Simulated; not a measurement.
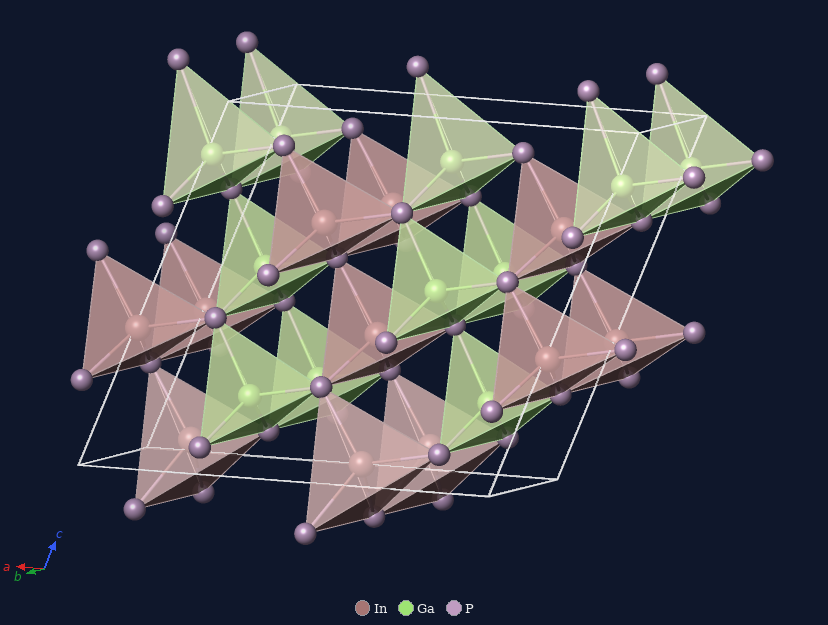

The structure above is drawn in polyhedral style and viewed from a general direction. The edges of the conventional unit cell are marked. Some atoms of the next cells are drawn as well.

What can be read from this drawing?

The structure is one of InGaP2. The lattice is base-centred monoclinic and the space group Cm (No. 8). Cell content 6 In, 6 Ga, 12 P; Z = 6. The polyhedra are GaP4 tetrahedra and InP4 tetrahedra; they share corners. Each In atom has four P in a distorted tetrahedral arrangement around it. The coordination shell of Ga holds four P in a distorted tetrahedral arrangement. Within bonding distance, the neighbour counts come to P 4. The bonds build a three-dimensional framework.

The initial geometry was a structure listed in the Materials Project. The crystal was then opened or pressed together across a cut. It went into a calculation with the program.

At this level of theory the run's own cell isn't at rest (force components up to 1.6 eV/Å), so its distances can differ from those at equilibrium, the more so the softer the solid.

Cost: the r2SCAN single point behind this (12 atoms in its input) took 54 s on 2 threads of Intel Xeon 6975P-C (Granite Rapids), with a peak memory of 1.7 GiB. The command was `dft run input.yaml --threads 2 --pin off --max-ram 5120MiB --backend cpu --events-out ev --progress --plain --runs-dir out`. The host was shared, and the program was a development build.
